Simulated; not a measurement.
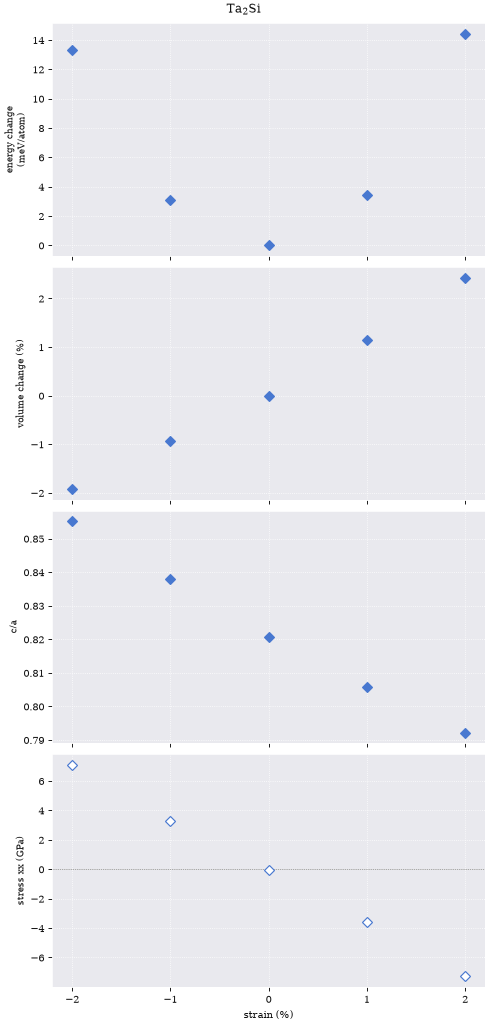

The plot gives the computed energy change, volume change, c/a and stress xx against strain for Ta₂Si, space group I4/mcm (No. 140).

Cell as given: a = 6.193 Å, b = 6.193 Å, c = 5.083 Å, α = 90.00°, β = 90.00°, γ = 90.00°; 12 atoms.

Calculation: energy, stress and cell of a relaxed crystal along a series of strains, atoms and what the cell freedom names relaxed within the symmetry; stress is positive in compression; plane waves with PAW datasets, Γ-centred k mesh; energies extrapolated to zero smearing. Level: PBE, no spin polarisation.

```json
{"setting": "wave cutoff", "value": "420 eV"}
{"setting": "k mesh", "value": "6×6×8"}
{"setting": "occupations", "value": "Gaussian"}
{"setting": "smearing width", "value": "0.1 eV"}
{"setting": "strain kind", "value": "biaxial in the ab plane"}
{"setting": "cell freedom", "value": "length and tilt of c free"}
```

The stress yy equals the stress xx.

Question: Does the undistorted structure sit at the bottom of the curve?

Answer: Yes: the energy rises on both sides of the starting structure, which is therefore a minimum along this path.

Question: How does the volume change vary with strain?

Answer: It rises from −1.92 % at strain −2 % to 2.43 % at 2 %.

Question: How does the c/a vary with strain?

Answer: It falls from 0.8552 at strain −2 % to 0.7922 at 2 %.

Question: Read off the course of the stress xx.

Answer: It falls from 7.10 GPa at strain −2 % to −7.27 GPa at 2 %, and changes sign near 0 %.

Question: Is there a gap?

Answer: No, the levels on the k mesh show a metal at every point.

Wall time of the runs with 12 atoms in the input: PBE single point, 48 s on one thread of Intel Xeon at 2.7 GHz; PBE cell relaxation (4 runs), 4.5 to 5.1 min each on one thread of AMD EPYC 7R43 (Zen 3). Launch command: `dft run input.yaml --threads 1 --pin off --max-ram 2560MiB --backend cpu --events-out ev --progress --plain --runs-dir out`. Each time covers all that its run computed. The hosts were shared, and the program was a development build.
